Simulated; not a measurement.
The calculation's input:

```
crystal:
  lattice:
    - [2.997509, 0.0, 0.0]
    - [0.0, 2.997509, 0.0]
    - [0.0, 0.0, 2.997509]
  atoms:
    - { symbol: Cu, position: [0.5, 0.5, 0.5] }
    - { symbol: Al, position: [0.0, 0.0, 0.0] }
hamiltonian:
  xc: hse06
  pseudopotentials: { kind: paw }
kpoints:
  mp_grid: { grid: [5, 5, 5] }
scf:
  occupations: { method: fermi_dirac, width: 0.05 }
  n_extra_bands: 6
output:
  forces: true
  stress: true
  eigenvalues: true
  dos: { projected: true, de: 0.05 }
  write_density: true
  write_potential: true
  elf: true
  volumetric_format: npy
```

Run with:

```sh
dft run input.yaml --threads 2 --pin off --max-ram 5632MiB --backend cpu --events-out ev --progress --plain --runs-dir out
```

Below, planes, directions and counts refer to the conventional cell (a = 3.00 Å, b = 3.00 Å, c = 3.00 Å, α = 90.00°, β = 90.00°, γ = 90.00°).

Space group Pm-3m; a cell that goes back to a database of computed crystals (as listed there, or changed since), not necessarily the ambient phase; computed pressure about 3 GPa in this cell.

Computed with an electronic-structure code, Kohn-Sham DFT of a periodic cell, HSE06, built-in PAW.

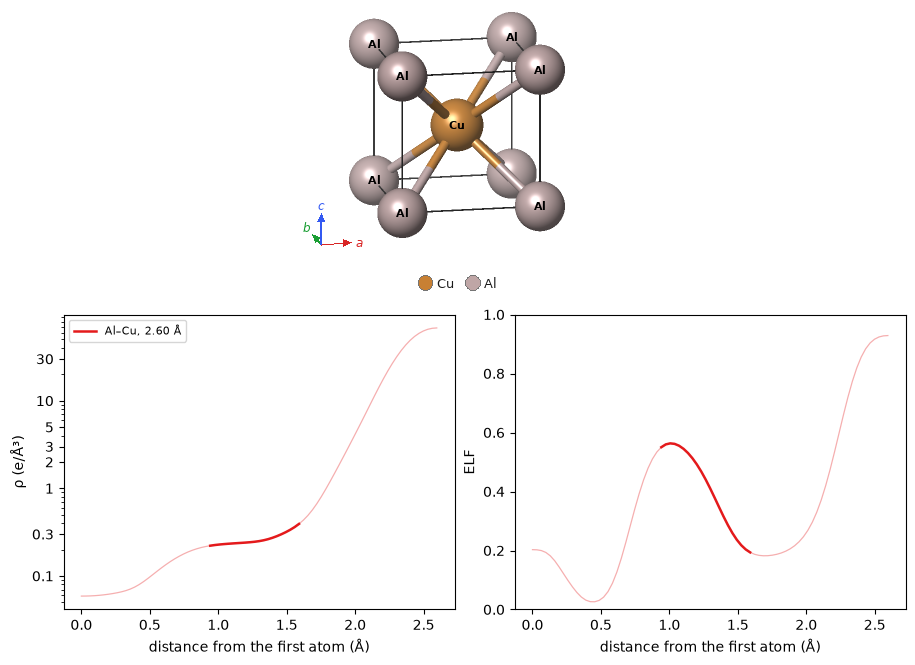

AlCu. Valence electron density and electron localisation function along straight lines between neighbouring atoms. Thin, pale parts lie inside the atomic spheres. The structure is drawn too.

The density is the valence pseudo-density of a PAW calculation; it isn't the true density close to the nuclei.

> What can be read from the curves?

Al–Cu (2.60 Å): ρ at the midpoint is about 0.25 e/Å³; the ELF is about 0.40 at the midpoint.

Timing: the run behind this (2 atoms in its input) took 9.9 s of wall time on 2 threads of Arm Neoverse V1, with a peak memory of 0.67 GiB. The host was shared with other jobs. The program was a development build.
